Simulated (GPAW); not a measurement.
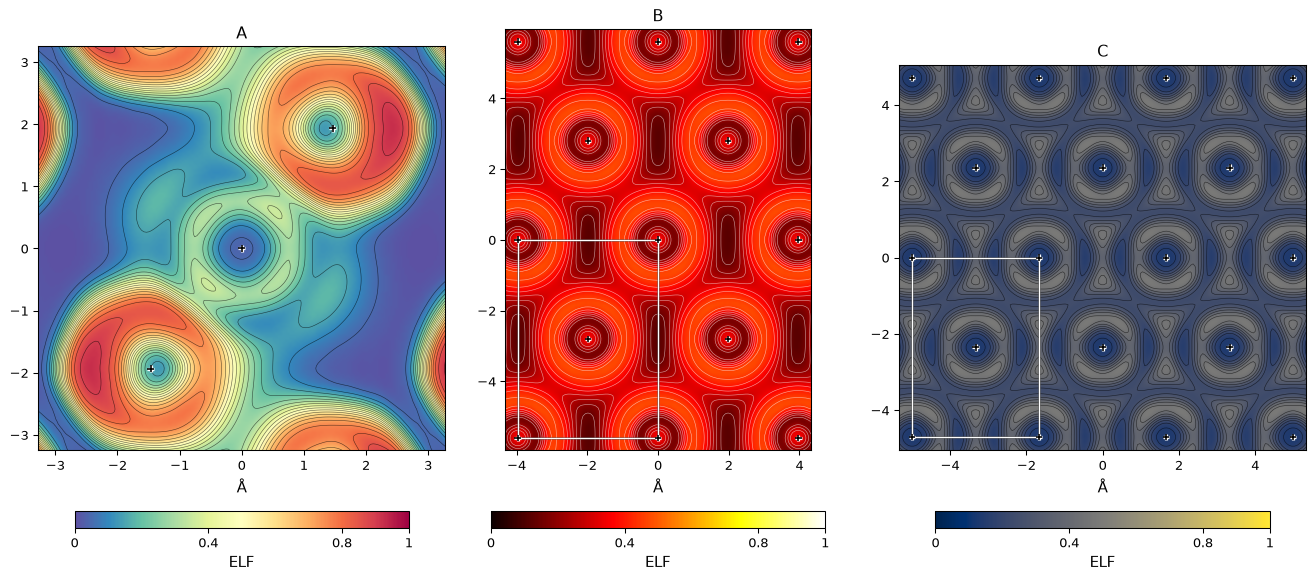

The ELF of 3 systems, each on a plane through atoms (crosses mark nuclei in the plane).

These are results of GPAW, Kohn-Sham DFT of a periodic cell, PBE, GPAW PAW data sets (gpaw-data 1.2.1), not measurements.

System 1: TaS2, the (110) plane of the conventional cell. Space group P-3m1; not relaxed (largest force 1.3 eV/Å); computed pressure about 9 GPa in this cell.

System 2: Bi, the (011) plane of the conventional cell. Space group Im-3m; a cell that goes back to a database of computed crystals (as listed there, or changed since), not necessarily the ambient phase.

```yaml
crystal:
  lattice:
    - [3.96286, 0.00000, 0.00000]
    - [0.00000, 3.96286, 0.00000]
    - [0.00000, 0.00000, 3.96286]
  atoms:
    - { symbol: Bi, position: [0.00000, 0.00000, 0.00000] }
    - { symbol: Bi, position: [0.50000, 0.50000, 0.50000] }
```

System 3: Nb, the (110) plane of the conventional cell. Space group Im-3m; computed pressure about −3 GPa in this cell.

```yaml
crystal:
  lattice:
    - [3.32790, 0.00000, 0.00000]
    - [0.00000, 3.32790, 0.00000]
    - [0.00000, 0.00000, 3.32790]
  atoms:
    - { symbol: Nb, position: [0.00000, 0.00000, 0.00000] }
    - { symbol: Nb, position: [0.50000, 0.50000, 0.50000] }
```

Which map belongs to which system?

Answer. Panel A is system 1, TaS2: the plane holds Ta and S. Ta–S (2.43 Å): the ELF peaks at about 0.80 in the valence shell of S, 0.8 Å from its nucleus, and is about 0.40 at the midpoint. Panel B is system 2, Bi: the plane holds Bi. Bi–Bi (3.43 Å): the ELF is about 0.30 at the midpoint. Panel C is system 3, Nb: the plane holds Nb. Nb–Nb (2.88 Å): the ELF is about 0.25 at the midpoint; no localised pair shows between them.

Timing: 3 timed runs behind this (PBE single point) took 8.5 to 41 s of wall time each, on one thread of Arm Neoverse V1. The hosts were shared with other jobs, which can slow a run.
